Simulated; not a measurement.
System: LaIr$_{3}$.

```
CELL_PARAMETERS angstrom
5.38652 0.00000 0.00000
-2.69326 4.66486 0.00000
0.00000 0.00000 26.56185
ATOMIC_POSITIONS crystal
La 0.00000 0.00000 0.13949
La 0.66667 0.33333 0.47282
La 0.33333 0.66667 0.80615
La 0.66667 0.33333 0.19385
La 0.33333 0.66667 0.52718
La 0.00000 0.00000 0.86051
La 0.00000 0.00000 0.00000
La 0.66667 0.33333 0.33333
La 0.33333 0.66667 0.66667
Ir 0.49742 0.50258 0.07995
Ir 0.16409 0.83591 0.41328
Ir 0.83075 0.16925 0.74661
Ir 0.00516 0.50258 0.07995
Ir 0.67183 0.83591 0.41328
Ir 0.33849 0.16925 0.74661
Ir 0.49742 0.99484 0.07995
Ir 0.16409 0.32817 0.41328
Ir 0.83075 0.66151 0.74661
Ir 0.16925 0.83075 0.25339
Ir 0.83591 0.16409 0.58672
Ir 0.50258 0.49742 0.92005
Ir 0.66151 0.83075 0.25339
Ir 0.32817 0.16409 0.58672
Ir 0.99484 0.49742 0.92005
Ir 0.16925 0.33849 0.25339
Ir 0.83591 0.67183 0.58672
Ir 0.50258 0.00516 0.92005
Ir 0.00000 0.00000 0.33141
Ir 0.66667 0.33333 0.66474
Ir 0.33333 0.66667 0.99808
Ir 0.66667 0.33333 0.00192
Ir 0.33333 0.66667 0.33526
Ir 0.00000 0.00000 0.66859
Ir 0.33333 0.66667 0.16667
Ir 0.00000 0.00000 0.50000
Ir 0.66667 0.33333 0.83333
```

Space group R-3m; a structure from a database of computed crystals, not necessarily the ambient phase; computed without spin polarisation.

Method: DFT r2SCAN, scalar-relativistic, plane waves, PAW.

What will maps of the valence pseudo-density and electron localisation function show?

La–Ir (3.11 Å): ρ at the midpoint is about 0.22 e/Å³; the ELF is about 0.20 at the midpoint (no localised pair shows between them).

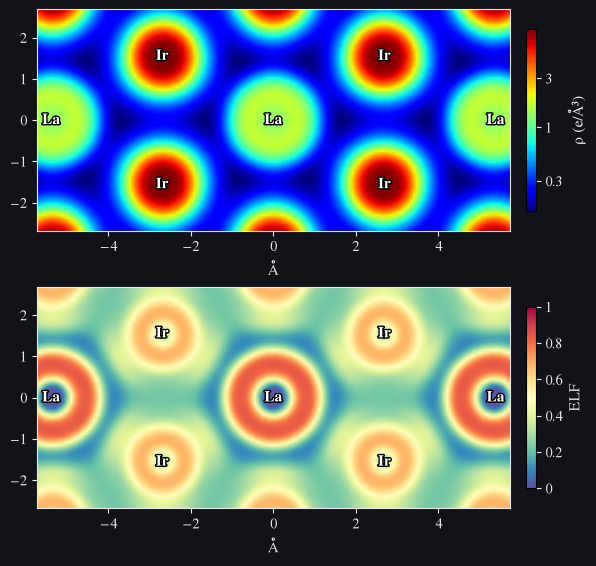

Computed valence pseudo-density and electron localisation function on the (001) plane of the conventional cell, in this order. 

In a PAW calculation such maps are meaningful between the atoms, not at the nuclei.

Run time: a run of the r2SCAN cell relaxation behind this (12 atoms in its input) needed 6.4 min of wall time on 4 threads of Arm Neoverse V2, with a peak memory of 2.6 GiB. Command: `dft run input.yaml --threads 4 --pin off --max-ram 10240MiB --backend cpu --events-out ev --progress --plain --runs-dir out`. The host was shared with other jobs. The program was a development build.
